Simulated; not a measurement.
**Ti3Al: density, localisation and related maps**

```
CELL_PARAMETERS angstrom
0.00000 -3.19152 -3.19152
-3.19152 0.00000 -3.19152
3.19152 3.19152 -6.38304
ATOMIC_POSITIONS crystal
Ti 0.37500 0.37500 0.87500
Ti 0.87500 0.87500 0.37500
Ti 0.12500 0.12500 0.62500
Ti 0.62500 0.62500 0.12500
Ti 0.50000 0.50000 0.50000
Ti 0.00000 0.00000 0.00000
Al 0.75000 0.75000 0.75000
Al 0.25000 0.25000 0.25000
```

Space group Fm-3m; a cell that goes back to a database of computed crystals (as listed there, or changed since), not necessarily the ambient phase; spin-polarised.

Computed with an electronic-structure code, DFT PBEsol, scalar-relativistic, plane waves, PAW.

In a PAW calculation such maps are meaningful between the atoms, not at the nuclei.

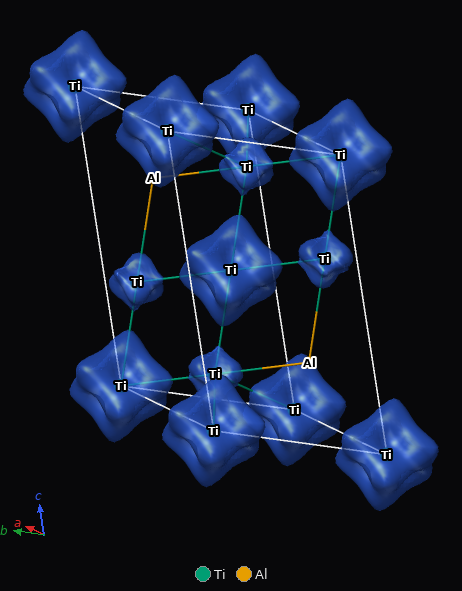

Figure 1. Isosurfaces of the spin density (up minus down) at +0.05 (blue) and −0.05 e/Å³ (red), seen at an oblique angle. Sticks mark near contacts.

> Which atoms carry the moments, and with what signs?

The largest spin moments sit on Ti: +0.9 μB (×2) in one cell of 8 atoms, with smaller moments on other sites: Ti (up to +0.21 μB): parallel moments (a ferromagnetic arrangement) in this solution. The cell of the calculation (8 atoms) carries 3.3 μB of net spin moment. Only one sign reaches the isovalue.

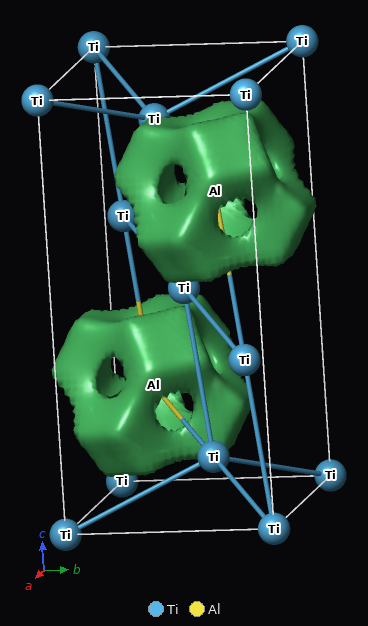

Figure 2. Isosurface of the electron localisation function at 0.6 (green), seen slightly off an axis. Core shells and regions of very low density are left out. Sticks mark near contacts.

> Identify the bonds, lone pairs and shells in this picture.

The surface consists of two regions wrapped around Al (the valence shell of each), counted in one cell of 8 atoms. Any copies at cell faces, edges or corners count once. Profiles from the grid: Ti–Al (2.76 Å): the ELF is about 0.30 at the midpoint. Ti–Ti (2.76 Å): the ELF is about 0.20 at the midpoint: no shared electron pair shows on this line.

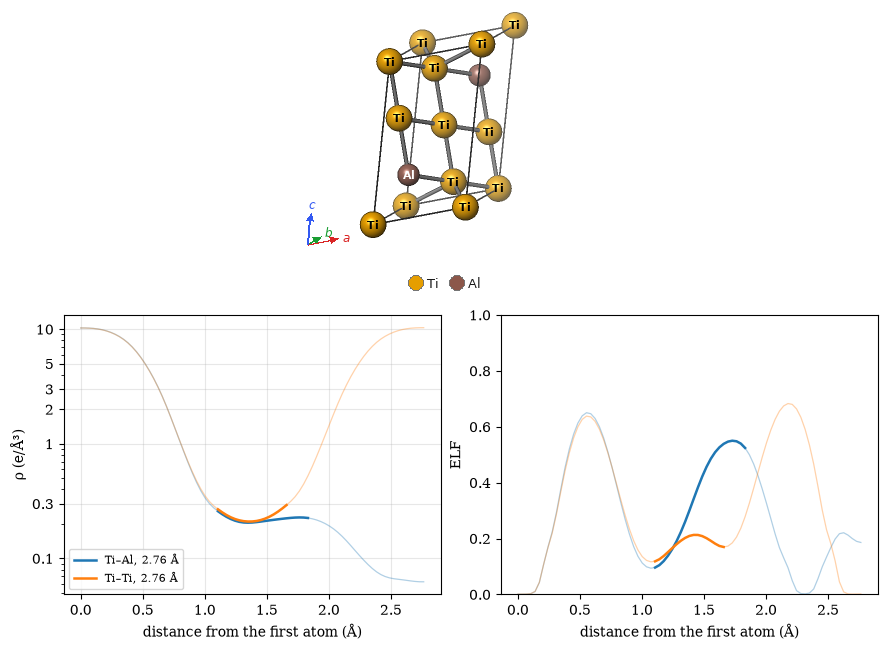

Figure 3. Valence electron density and ELF along straight lines between neighbouring atoms. Thin, pale parts lie inside the atomic spheres. The structure is drawn too.

> Compare the contacts.

Ti–Al (2.76 Å): ρ is about 0.21 e/Å³ halfway; the ELF is about 0.30 at the midpoint.
Ti–Ti (2.76 Å): ρ at the midpoint is about 0.21 e/Å³; the ELF is about 0.20 at the midpoint; no localised pair shows between them.

> Metal or insulator at this level of theory?

It is gapless in this calculation (a metal or semimetal).

Cost: the PBEsol single point behind this (8 atoms in its input) took 2.1 min (wall time) on 2 threads of Arm Neoverse V2, with a peak memory of 1.6 GiB. Launch command: `dft run input.yaml --threads 2 --pin off --max-ram 5120MiB --backend cpu --events-out ev --progress --plain --runs-dir out`. The host was shared with other jobs. The program was a development build.
